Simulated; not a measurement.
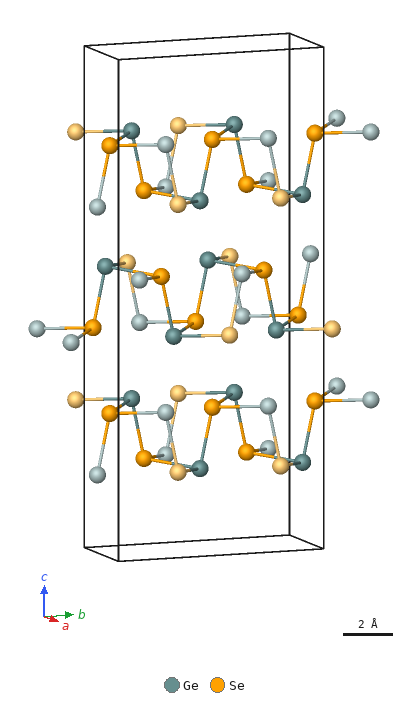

Fig. 1: The structure as given in the input (ball-and-stick view of the 1 × 2 repeat of the cell, with the vacuum cut short, seen slightly off an axis; neighbours outside the cell are drawn fainter). An atom can appear more than once, as a periodic image. Near neighbours in the periodic cell (some may lie outside the picture): Ge has 3 Se at 2.59 to 2.60 Å; Se has 3 Ge at 2.59 to 2.60 Å.

GeSe: single-point calculation (part 1 of 2)

- system: GeSe (slab, 12 atoms in the cell)
- method: DFT PBE, scalar-relativistic, plane waves, PAW, no spin polarisation

The structure derives from an entry of the Crystallography Open Database. It belongs to a series of runs on one base structure; here: (1 0 0) slab cut from the bulk. Figures and captions count atoms from 1; the log counts them from 0 in places.

### The program's output
```
Engine: dft, aarch64-unknown-linux-gnu
Pseudopotentials: kind: paw
Pseudopotential: Ge, paw, valence charge 14, recommended cutoff 420 eV (normal), Ge.paw
Pseudopotential: Se, paw, valence charge 16, recommended cutoff 420 eV (normal), Se.paw
Functional definition: PBE
  parameter kappa = 0.804
  parameter beta = 0.06672455060314922
  exchange = pbe_x(kappa = kappa, mu = beta*pi^2/3)
  correlation = pbe_c(beta = beta)
Crystal: 12 atoms, lattice volume = 509.186 Å³
Basis set: ecut = 420 eV, 9967 PW (Γ), exchange–correlation on 54×64×400 points (8 copies of the dense FFT grid, shifted against one another)
Bands: 108, of which v1, the nominal top of the filled ones, is band 90 counted from 1 (89 counted from 0)
Symmetry: 2 space group operations
k-points: 16 of 42 (time reversal used)
Non-local potential: Ge, projectors of the file, l = 0: 2, l = 1: 2, l = 2: 3, l = 3: 1
Non-local potential: Se, projectors of the file, l = 0: 2, l = 1: 2, l = 2: 3, l = 3: 1
PAW form: soft (Blöchl's): semilocal exchange-correlation on the pseudo side does not see the compensation charge
PAW one-centre angular grid: Ge, 590 points (default); XC on 64 Gauss nodes
PAW one-centre angular grid: Se, 590 points (default); XC on 64 Gauss nodes
Initial density: superposition of atomic densities (neutral atoms: chi_scale 0, normalization atom), corrected by the library's trained network
Initial wavefunctions: pseudopotential atomic-orbital guess
Functional: x = pbe(κ = 0.804, μ = 0.2195149727645171), c = pbe(β = 0.06672455060314922)
SCF iter   1: F=—  HF=-58586.964084 eV  |F-HF|=—  |Δ(HF+E_count)|=         —  Δρ=1.42e-3  dr2=6.83e-2  ethr=1.77e-3  p=-0.000 e·Å  D=-6.81e-14 V/Å  ΔV_dip=0.00 eV  dr2_dipole=2.07e-10  V_vac-E_F(+/−)=4.15/4.15 eV  ⟨swp⟩=6.0  Hψ=6183  notcnv=0  defer=14
efield: sawtooth ramp at fractional position 0.9800 (placed from the atoms, in the widest stretch of the axis that holds none; the zero of the levels goes with the place), width 0.0400; the density the first Hamiltonian is built on has a dipole p = -0.000 e·Å; the dipole correction subtracts the counter field D = -6.81e-14 V/Å, which shifts the + side's vacuum level by +0.00 eV against the − side's; the planar-averaged density in the ramp window peaks in size at 2.2e-5 e/Å³
preconditioner: auto → Resta (q_TF=auto, 2.294 Å⁻¹)  ε∞=3.0  [insulator: Δε(μ)=1.100 eV  Ē_g=8.917 eV  σ=0.050 eV  W_gap=1.00  n_scr=112 (ndim 8)  ℏωp=12.7 eV  f_vac=0.414  D(μ)=0.00/eV (n_scr^D=0)  ε∞_Penn≈3.0  vacuum switching on, ρ_ref=5.8e-3 e/Å³]
SCF iter   2: F=—  HF=-58586.957795 eV  |F-HF|=—  |Δ(HF+E_count)|=   6.29e-3  Δρ=9.07e-4  dr2=3.43e-2  ethr=3.79e-5  p=0.000 e·Å  D=2.36e-6 V/Å  ΔV_dip=-0.00 eV  dr2_dipole=4.21e-10  V_vac-E_F(+/−)=4.31/4.31 eV  ⟨swp⟩=2.0  Hψ=2487  notcnv=0  defer=178
SCF iter   3: F=—  HF=-58586.954893 eV  |F-HF|=—  |Δ(HF+E_count)|=   2.90e-3  Δρ=5.00e-4  dr2=1.69e-3  ethr=1.91e-5  p=0.000 e·Å  D=5.41e-7 V/Å  ΔV_dip=-0.00 eV  dr2_dipole=1.66e-11  V_vac-E_F(+/−)=4.22/4.22 eV  ⟨swp⟩=2.0  Hψ=1828  notcnv=0  defer=178
SCF iter   4: F=—  HF=-58586.955562 eV  |F-HF|=—  |Δ(HF+E_count)|=   6.69e-4  Δρ=1.35e-4  dr2=1.22e-4  ethr=9.41e-7  p=-0.000 e·Å  D=-9.74e-7 V/Å  ΔV_dip=0.00 eV  dr2_dipole=3.42e-11  V_vac-E_F(+/−)=4.19/4.19 eV  ⟨swp⟩=2.0  Hψ=2111  notcnv=0  defer=178
SCF iter   5: F=—  HF=-58586.955627 eV  |F-HF|=—  |Δ(HF+E_count)|=   6.59e-5  Δρ=4.81e-5  dr2=1.74e-5  ethr=6.77e-8  p=0.000 e·Å  D=1.55e-7 V/Å  ΔV_dip=-0.00 eV  dr2_dipole=2.10e-13  V_vac-E_F(+/−)=4.18/4.18 eV  ⟨swp⟩=2.0  Hψ=2502  notcnv=0  defer=178
SCF iter   6: F=—  HF=-58586.955508 eV  |F-HF|=—  |Δ(HF+E_count)|=   1.20e-4  Δρ=1.80e-5  dr2=2.16e-6  ethr=9.68e-9  p=0.000 e·Å  D=3.76e-7 V/Å  ΔV_dip=-0.00 eV  dr2_dipole=8.53e-11  V_vac-E_F(+/−)=4.17/4.17 eV  ⟨swp⟩=2.0  Hψ=2631  notcnv=0  defer=183
SCF iter   7: F=—  HF=-58586.955509 eV  |F-HF|=—  |Δ(HF+E_count)|=   1.29e-6  Δρ=6.00e-6  dr2=1.89e-7  ethr=1.20e-9  p=-0.000 e·Å  D=-2.02e-6 V/Å  ΔV_dip=0.00 eV  dr2_dipole=1.40e-9  V_vac-E_F(+/−)=4.17/4.17 eV  ⟨swp⟩=2.3  Hψ=2316  notcnv=0  defer=183
SCF iter   8: F=-58586.955509 eV  HF=-58586.955509 eV  |F-HF|=1.93e-8  |Δ(HF+E_count)|=   2.07e-7  Δρ=2.17e-6  dr2=5.80e-8  ethr=5.56e-11  p=0.000 e·Å  D=6.04e-6 V/Å  ΔV_dip=-0.00 eV  dr2_dipole=1.07e-8  V_vac-E_F(+/−)=4.17/4.17 eV  ⟨swp⟩=15.2  Hψ=13491  notcnv=0
SCF 1 converged in 8 iterations: F = -58586.955509 eV  dr2 = 5.80e-8
  greatest PAW one-centre occupation: 1.000 electrons in one spin orbital (limit 2), on the Se atom at site 9 (counted from 0), in its partial waves of l = 2
WARN: The input density's exchange-correlation potential varies sharply where the density is thin. Do not read a vacuum level from v_tot or v_xc, or from such a field of the output density. On a cell that repeats whose density bears no net charge and no dipole along the vacuum's axis use v_es (v_loc + v_h of the components); under efield.dipole_correction with no amplitude use v_es + v_field, which holds any external_charges[].barrier, or the levels of the report's work_function block, which leave it out; under a non-zero efield.amplitude the vacuum is tilted and has no level; on a cell that repeats and bears such a dipole with no correction it is tilted too, and efield.dipole_correction with no amplitude gives each side of its ramp a level where efield: is served; in a cell that repeats whose density bears a net charge (total_charge, or a fill off its count) it is curved and has none; of a slab under crystal.periodic whose density bears no net charge use v_es, which has a level on each side, short of where the two are joined; of another it falls or rises all the way out and has none; of a slab beside external_charges read slab_vacuum_level instead, which it has where they leave it neutral. The grid or the basis barely resolves most such structure, and the values can differ between equally converged runs; as a rule a tighter scf.convergence.dr2_threshold does not remove it. Where the density itself ripples (under the LDA too) a higher basis.ecutwfc lessens it. The files hold the spikes' plane waves up to the density's cutoff. Files: v_tot and the like, and their columns of v_z.tsv (output.write_potential); v_xc and the like, and their columns of v_comp_z.tsv (output.write_potential_components); where files of the output density stand in their place, no point of their own thin density is over the threshold below, and this is of outcome.potential() and, of a run that writes arrays (npy), the arrays of these names. Measured: with its Gaussian average of σ = 0.25 Å subtracted twice, the exchange-correlation potential is over 0.1 eV at 2 of the grid points where the equally averaged density (valence and model cores) is under 1e-3 e/Å³, and 0.101 eV at the most among them, at an averaged density of 4.7e-8 e/Å³. See output.write_potential in the manual, Limitations
SCF converged after 8 iterations
Free energy (F): -58586.955509 eV
Harris-Foulkes:  -58586.955509 eV  (|F-HF|=1.93e-8)
Internal energy: -58586.955509 eV  (E = F + TS)
E sigma→0 (E₀):  -58586.955509 eV
Fermi energy:    2.959655 eV
Dipole field:    D = -0.000081 V/Å  (p = -0.000228 e·Å, saw-weighted, corrected)
Work function:   Φ+ = 4.1708 eV   Φ− = 4.1685 eV
Levels:          The Fermi level and band energies are counted from a zero that moves with the ramp; work functions are not
--- Per-component energies (eV) ---
  E_band       = -4197.076613
  E_kinetic    = 1361.522734
  E_local      = -178883.637124  (includes V_loc(G=0)·N_el)
  E_nonlocal   = -1089.314169
  E_hartree    = 87946.383396
  E_xc         = -1073.755823
  E_vxc        = -968.501176  (∫ρ·V_xc dr)
  E_paw        = -23557.657597  (= ΣΔE_a)
  E_vpaw       = -509.927163  (= ΣTr[D̂ρ^β])
  E_aug_tail   = -0.001794  (compensation charges beyond the density's cutoff)
  E_efield     = 0.000000  (sawtooth field / dipole correction)
  E_vefield    = 0.000000  (∫n·V_field dr)
  E_ewald      = 56709.504867
  E_smearing   = -0.000000  (= −TS)
  E_closure    = 0.000000  (closes the sum)
  Σ components = -58586.955509   (vs F -58586.955509, Δ=0.00e0)
--- Forces (eV/Å), atoms counted from 1 ---
  atom   1  Ge     0.00000000     0.02398457     0.22712036
  atom   2  Se     0.00000000    -0.00515127    -0.07496338
  atom   3  Se     0.00000000    -0.02920647    -0.09542508
  atom   4  Ge     0.00000000     0.01596211    -0.04901145
  atom   5  Ge     0.00000000     0.00313875     0.00408818
  atom   6  Se     0.00000000    -0.00870756     0.00177634
  atom   7  Se     0.00000000    -0.00875141    -0.00162539
  atom   8  Ge     0.00000000     0.00314462    -0.00423425
  atom   9  Ge     0.00000000     0.01596404     0.04897110
  atom  10  Se     0.00000000    -0.02921422     0.09544288
  atom  11  Se     0.00000000    -0.00514706     0.07498039
  atom  12  Ge     0.00000000     0.02398629    -0.22711797
  max |Σ_I F_I| component: 2.42e-6 eV/Å
--- Stress (GPa, compression-positive) ---
       -0.012966       0.000000       0.000000
        0.000000       0.009597      -0.000007
        0.000000      -0.000008      -0.286978
  P = ⅓ Tr σ = -0.0968 GPa (-0.968 kbar)
--- Band table (eV; the first three rows and the last of 16) ---
  k-point 0: bands = ["-45.0019", "-45.0017", "-45.0008", "-45.0005", "-44.9882", "-44.9880", "-44.9872", "-44.9870", "-44.9637", "-44.9634", "-44.9600", "-44.9598", "-44.9506", "-44.9504", "-44.9482", "-44.9478", "-44.9461", "-44.9459", "-44.9346", "-44.9344", "-44.9163", "-44.9161", "-44.9151", "-44.9150", "-44.8714", "-44.8712", "-44.8672", "-44.8670", "-44.8532", "-44.8530", "-22.0253", "-22.0224", "-22.0215", "-22.0210", "-21.9968", "-21.9961", "-21.9945", "-21.9944", "-21.9943", "-21.9898", "-21.9847", "-21.9824", "-21.9740", "-21.9718", "-21.9714", "-21.9711", "-21.9697", "-21.9695", "-21.9636", "-21.9634", "-21.9533", "-21.9531", "-21.9430", "-21.9428", "-21.9404", "-21.9402", "-21.9305", "-21.9304", "-21.9199", "-21.9197", "-11.6123", "-11.4791", "-11.3840", "-10.2918", "-10.0968", "-9.9735", "-5.3505", "-5.1596", "-4.9958", "-3.2260", "-3.0977", "-3.0564", "-2.3300", "-1.7967", "-1.2272", "-0.9158", "-0.6730", "-0.6023", "-0.5340", "-0.3846", "-0.2641", "0.7020", "0.7433", "0.7737", "0.9640", "1.1161", "1.1342", "1.9004", "2.2144", "2.3678", "3.5247", "4.2875", "4.9970", "4.9986", "5.0736", "5.2495", "5.3599", "5.5991", "5.7510", "6.1158", "6.3140", "6.4919", "6.8292", "6.8915", "7.5807", "7.6299", "7.7592", "7.8469"]
```

Time and hardware: the PBE single point behind this (12 atoms in its input) took 2.5 min of wall time on one thread of Arm Neoverse V1, with a peak memory of 0.99 GiB. Launch command: `dft run input.yaml --threads 1 --pin off --max-ram 2560MiB --backend cpu --events-out ev --progress --plain --runs-dir out`. The host was shared with other jobs. The program was a development build.
